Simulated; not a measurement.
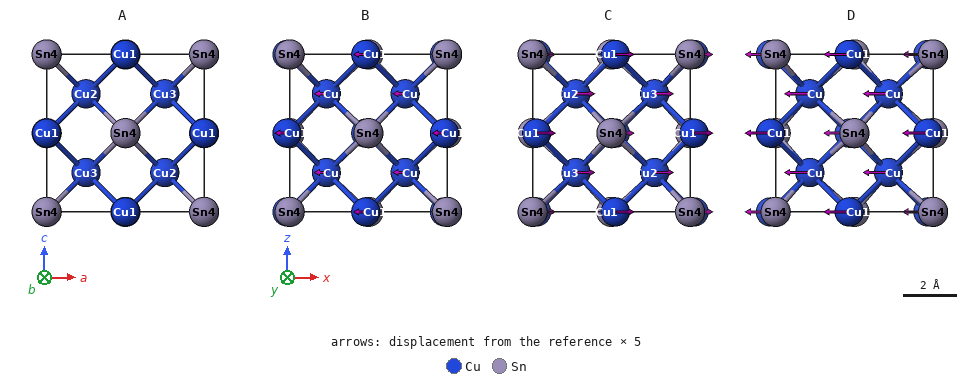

A scan of solid Cu₃Sn (Fm-3m): the whole Cu sublattice is shifted rigidly, along Cartesian [1 0 0], all else fixed. The picture is a ball-and-stick view of the conventional cell (4 times the calculation's cell), seen along the b axis. Purple arrows: displacements from the reference. Lengths and directions refer to the drawn axes.

Level of theory: DFT PBEsol, scalar-relativistic, plane waves, PAW. Settings: plane-wave cutoff 420 eV; k-point mesh 14 × 14 × 14; occupations gaussian; smearing width 0.15 eV; no spin polarisation. Energies (free energies at the smearing named) are counted from the relaxed crystal.

### Order these geometries by energy, lowest first.

Lowest first: A (the displacement 0.00 Å, 0.0 meV/cell), B (the displacement −0.10 Å, 39.5 meV/cell), C (the displacement 0.15 Å, 89.1 meV/cell), D (the displacement −0.20 Å, 158.8 meV/cell). Over the whole scan: of the computed points the lowest is at the displacement 0.00 Å, 0.0 meV/cell. At the ends of the scan the energy is 158.8 meV/cell (−0.20 Å) and 89.1 meV/cell (0.15 Å). A fit over the points gives a curvature at zero of about 7.9 eV/Å² per cell. At the highest point the shortest interatomic distance is 2.51 Å, against 2.62 Å in the reference. The distortion takes the space group from Fm-3m to I4mm.

Time and hardware: 5 of the runs behind this (PBEsol single point; inputs of 4 atoms) needed 5.8 to 23 s of wall time each (median 23 s), on one thread of Intel Xeon 6975P-C (Granite Rapids). Launch command: `dft run input.yaml --threads 1 --pin off --max-ram 2560MiB --backend cpu --events-out ev --progress --plain --runs-dir out`. The hosts were shared, and the program was a development build.
